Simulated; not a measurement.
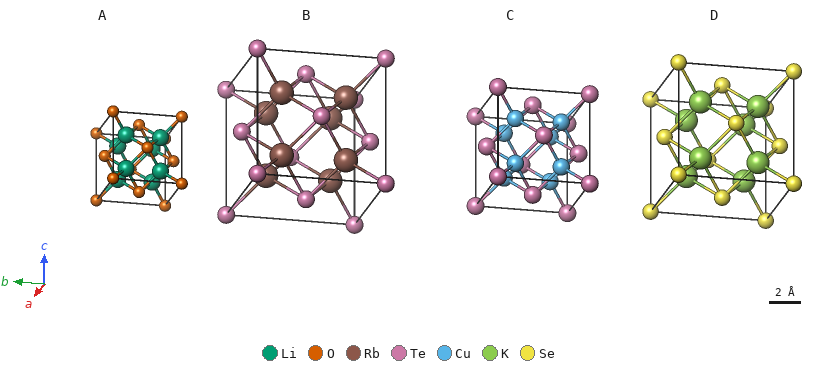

One structure type (space group Fm-3m for the parent) with different elements on its sites, each relaxed in cell and atoms to zero pressure (within 0.1 GPa). The picture is a ball-and-stick view of the conventional cell (4 times the calculation's cell), seen from a free direction. Lengths and directions refer to the drawn axes.

The calculation used DFT r2SCAN, scalar-relativistic, plane waves, PAW. Set-up: plane-wave cutoff 500 eV; occupations gaussian; no spin polarisation. The k-mesh is chosen for each cell (8×8×8, 6×6×6, 10×10×10). Smearing widths differ between the runs.

Give the formulas, and rank the crystals by volume per atom, smallest first.

Answer. A = Li2O (8.0 Å³), C = Cu2Te (19.1 Å³), D = K2Se (37.6 Å³), B = Rb2Te (52.0 Å³).

Time and hardware: 4 of the runs behind this (r2SCAN cell relaxation; inputs of 3 atoms) took 2.5 to 34 s of wall time each, on one thread of Arm Neoverse V2. The hosts were shared with other jobs. The program was a development build.
